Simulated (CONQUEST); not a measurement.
# Single-point calculation of Bi₂O₃

The run: single-point calculation of Bi₂O₃ (10 atoms in the cell). Method and program: Kohn-Sham DFT of a periodic cell, LDA-PZ, PseudoDojo NC LDA, no spin polarisation (CONQUEST 1.3).

The structure derives from a Materials Project entry.

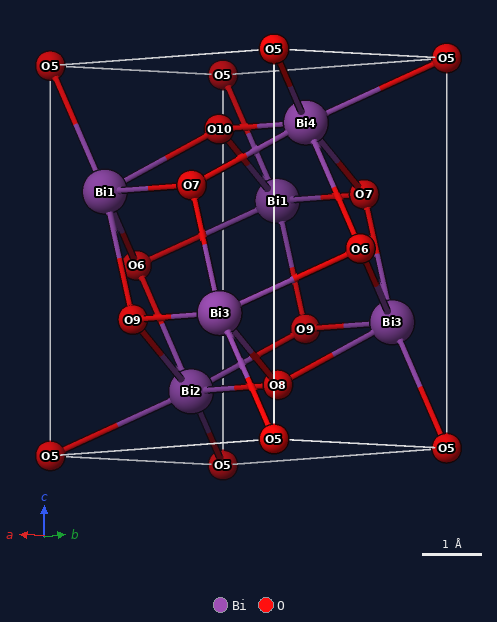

*The structure as given in the input (ball-and-stick view of the cell of the calculation, seen at an oblique angle; atoms are numbered from 1 in the order of the input).*

Near neighbours in the crystal (not all of them lie inside the picture): Bi has 7 O at 2.30 to 2.65 Å; O has 6 Bi at 2.65 Å; O has 4 Bi at 2.30 to 2.34 Å.

## The input
```
IO.Title Bi2O3
IO.Coordinates coords.dat
IO.FractionalAtomicCoords T
IO.Iprint 2
IO.Iprint_init 1
General.NumberOfSpecies 2
General.PseudopotentialType hamann
General.DistanceUnits A
General.FunctionalType 1
General.DifferentFunctional T
AtomMove.TypeOfRun static
AtomMove.FullStress T
Grid.GridCutoff 120
DM.SolutionMethod diagon
Diag.MPMesh T
Diag.GammaCentred T
Diag.MPMeshX 3
Diag.MPMeshY 2
Diag.MPMeshZ 2
Diag.kT 0.00099223
minE.SCTolerance 1e-6
SC.MaxIters 100
IO.AtomChargeOutput T
SC.AbsResidual T
%block ChemicalSpeciesLabel
1 208.980 Bi
2 16.000 O
%endblock
```

Machine: 1 thread of Intel Xeon (Sapphire Rapids), 16 GiB of memory available, shared host.

Run as:
```bash
Conquest
```

## Output
```
Simulation cell dimensions:     3.8535 A  x     5.9273 A  x     6.6745 A

      Atomic coordinates (A )
         Atom         X         Y         Z  Species
            1    0.0000    2.7276    8.4086        1
            2    3.6411    2.7276    2.1022        1
            3    0.0000    8.4733    4.2043        1
            4    3.6411    8.4733   10.5108        1
            5    0.0000    0.0000    0.0000        2
            6    3.6411    0.0000    6.3065        2
            7    0.0000    7.0736    8.4086        2
            8    3.6411    7.0736    2.1022        2
            9    0.0000    4.1273    4.2043        2
           10    3.6411    4.1273   10.5108        2

         Monkhorst-Pack mesh:   3 x   2 x   2 gamma-centred
        This calculation includes non-local pseudopotentials,
         with a maximum core radius of      7.36197103

    Job title: Bi2O3
    Job to be run: static calculation

    Ground state search:
      Support functions represented with PAO basis
      1:1 PAO to SF mapping
      Non-spin-polarised electrons
      Solving for the K matrix using diagonalisation
      Using Fermi-Dirac smearing

    Integration grid size:     36 x   60 x   64

    Integration grid spacing:  0.107 A  x 0.099 A  x 0.104 A

    Number of species:  2
    --------------------------------------------------------
    |   #  mass (au)  Charge (e)  SF Rad (A )  NSF  Label  |
    --------------------------------------------------------
    |   1    208.980      15.000        4.068   14  Bi     |
    |   2     16.000       6.000        2.783    9  O      |
    --------------------------------------------------------
          SCF tolerance:                 0.00000100
          SCF iterations:               100

    The functional used will be LDA PZ81

           radial cut-off to be used is taken to be max PAO cut-off radius for this species:    7.361971

           greatest ang. mom. for making density from PAOs:  2

           radial cut-off to be used is taken to be max PAO cut-off radius for this species:    4.856058

           greatest ang. mom. for making density from PAOs:  2
    Minimum blocs/proc is     2160. Maximum blocs/proc is     2160
    set_atom_dens: In set_atomic_density, electrons :      96.000000000000
 matrix_size & matrix_size_padH =          110         110

    Screened ion int: energy:    -326.563263150029 Ha

    new_SC_potl: Starting.  Tolerance:  0.10000E-05

    PulayMixSC: Starting Pulay mixing, A_up =  0.500 A_dn =  0.500
    PulayMixSC: Spin non-polarised calculation.
          Harris-Foulkes Energy            :      -426.887608463761012 Ha
          (TS=0 as O(N) or entropic contribution is negligible)
          DFT Total Energy                 :      -425.606169703020953 Ha
          Total number of electrons        :        95.999999999998863
    PulayMixSC: Pulay iteration     1 residual:              0.11371E+02
          Harris-Foulkes Energy            :      -426.625832845660454 Ha
          GroundState Energy (E-(1/2)TS)   :      -426.625844133241685 Ha
          Free Energy (E-TS)               :      -426.625855420822859 Ha
          DFT Total Energy                 :      -425.942401100959216 Ha
          Total number of electrons        :        96.000021160309601
    PulayMixSC: Pulay iteration     2 residual:              0.74591E-01
          Harris-Foulkes Energy            :      -426.464018087944282 Ha
          (TS=0 as O(N) or entropic contribution is negligible)
          DFT Total Energy                 :      -426.423973972395743 Ha
          Total number of electrons        :        96.000031277504632
    PulayMixSC: Pulay iteration     3 residual:              0.18900E-01
          Harris-Foulkes Energy            :      -426.458966823939022 Ha
          (TS=0 as O(N) or entropic contribution is negligible)
          DFT Total Energy                 :      -426.443166966364288 Ha
          Total number of electrons        :        96.000036003483970
    PulayMixSC: Pulay iteration     4 residual:              0.13106E-01
          Harris-Foulkes Energy            :      -426.457327605087471 Ha
          (TS=0 as O(N) or entropic contribution is negligible)
          DFT Total Energy                 :      -426.450280158066448 Ha
          Total number of electrons        :        96.000049666251812
    PulayMixSC: Pulay iteration     5 residual:              0.66840E-02
          Harris-Foulkes Energy            :      -426.455653136654746 Ha
          (TS=0 as O(N) or entropic contribution is negligible)
          DFT Total Energy                 :      -426.455555695610542 Ha
          Total number of electrons        :        96.000050811779673
    PulayMixSC: Pulay iteration     6 residual:              0.56072E-03
          Harris-Foulkes Energy            :      -426.455635971709739 Ha
          (TS=0 as O(N) or entropic contribution is negligible)
          DFT Total Energy                 :      -426.455634276713852 Ha
          Total number of electrons        :        96.000050657337553
    PulayMixSC: Pulay iteration     7 residual:              0.10020E-03
          Harris-Foulkes Energy            :      -426.455635685019843 Ha
          (TS=0 as O(N) or entropic contribution is negligible)
          DFT Total Energy                 :      -426.455635043911684 Ha
          Total number of electrons        :        96.000050726875173
    PulayMixSC: Pulay iteration     8 residual:              0.26046E-04
          Harris-Foulkes Energy            :      -426.455635655687161 Ha
          (TS=0 as O(N) or entropic contribution is negligible)
          DFT Total Energy                 :      -426.455635198928917 Ha
          Total number of electrons        :        96.000050732668868
    PulayMixSC: Pulay iteration     9 residual:              0.50819E-05
          Harris-Foulkes Energy            :      -426.455635199526682 Ha
          (TS=0 as O(N) or entropic contribution is negligible)
          DFT Total Energy                 :      -426.455635199429707 Ha
          Total number of electrons        :        96.000050737766941
    PulayMixSC: Pulay iteration    10 residual:              0.13887E-05
          Harris-Foulkes Energy            :      -426.455635199498431 Ha
          (TS=0 as O(N) or entropic contribution is negligible)
          DFT Total Energy                 :      -426.455635199483595 Ha
          Total number of electrons        :        96.000050737770351
    PulayMixSC: Pulay iteration    11 residual:              0.56948E-06
    PulayMixSC: Reached SCF tolerance of  0.56948E-06 after     11 iterations
      | Number of electrons      =        96.000051
      |* band energy as 2Tr[K.H] =       -65.830335476222388 Ha
      |  screened ion-ion energy =      -326.563263150029172 Ha
      |  Ha correction           =        -1.741721601248892 Ha
      |  XC correction           =       -32.320313655731589 Ha
      |* Harris-Foulkes energy   =      -426.455635199498431 Ha
      |* DFT total energy        =      -426.455635199483595 Ha
      |  estimated accuracy      =        -0.000000000014836 Ha

    force: Forces on atoms (Ha/A )
    force:  Atom   X              Y              Z
    force:     1  -0.0000000000  -0.0282203387   0.0006147336
    force:     2   0.0000000000  -0.0282203387   0.0006147336
    force:     3  -0.0000000000   0.0282203387  -0.0006147336
    force:     4  -0.0000000000   0.0282203387  -0.0006147336
    force:     5  -0.0000000000   0.0000000000   0.0000000000
    force:     6   0.0000000000  -0.0000000000  -0.0000000000
    force:     7  -0.0000000000   0.0032424986   0.0010965129
    force:     8   0.0000000000   0.0032424986   0.0010965129
    force:     9   0.0000000000  -0.0032424986  -0.0010965129
    force:    10   0.0000000000  -0.0032424986  -0.0010965129

    force: Maximum force :        0.02822034(Ha/A ) on atom         3 in y direction
    force: Force Residual:        0.01798312 Ha/A
    force: Total stress:         -2.07330558     0.00000000     0.00000000 GPa
                             0.00000000    -4.53969278     0.12194747
                             0.00000000     0.12194747    -2.35448413
    force: Average pressure:      2.98916083 GPa

    force: Finished force
    get_E_and_F: Change in energy during last step of electronic optimisation:  0.28251E-10

    BIBLIOGRAPHY: Please consider citing the following references in the conquest.bib file

    CONQUEST:         Bowler2002pt, Miyazaki2004, Nakata2020
    Basis:            Bowler2019
    DM:               Bowler:2006xr
    Pseudopotentials: Hamann2013, Bowler2019
    XC functional:    Perdew1981

    Warnings written to file Conquest_warnings; please check
```

## File coords.dat
```
    3.8535231670     0.0000000000     0.0000000000
    0.0000000000     5.9272598620     0.0000000000
    0.0000000000     0.0000000000     6.6744979140
10
  0.0000000000   0.2435176500   0.6666666670 1 T T T
  0.5000000000   0.2435176500   0.1666666670 1 T T T
  0.0000000000   0.7564823500   0.3333333330 1 T T T
  0.5000000000   0.7564823500   0.8333333330 1 T T T
  0.0000000000   0.0000000000   0.0000000000 2 T T T
  0.5000000000   0.0000000000   0.5000000000 2 T T T
  0.0000000000   0.6315187100   0.6666666670 2 T T T
  0.5000000000   0.6315187100   0.1666666670 2 T T T
  0.0000000000   0.3684812900   0.3333333330 2 T T T
  0.5000000000   0.3684812900   0.8333333330 2 T T T
```

## Summary

```tsv
quantity	value
outcome	converged
space group (tolerance 0.01 Å)	P-3m1 (164)
electrons treated	96
free energy	−11604.4490 eV
Fermi energy	−4.362 eV
gap on the k-point mesh	1.04 eV
pressure	2.99 GPa
largest force (length of the vector)	0.768 eV/Å
wall time	37 s
peak memory	0.78 GiB
```

Settings chosen away from the usual ones: SC.AbsResidual set to T. The settings depart from the standard set-up of this series, which can bear on the numbers. Further notes kept with the run: read_and_write: Functional in input file differs to pseudopotential but proceeding: 1 -1012. Points of doubt noted for this run: output prints bohr positions as angstrom; small atomic basis. Spin–orbit coupling is left out, which matters for Bi.
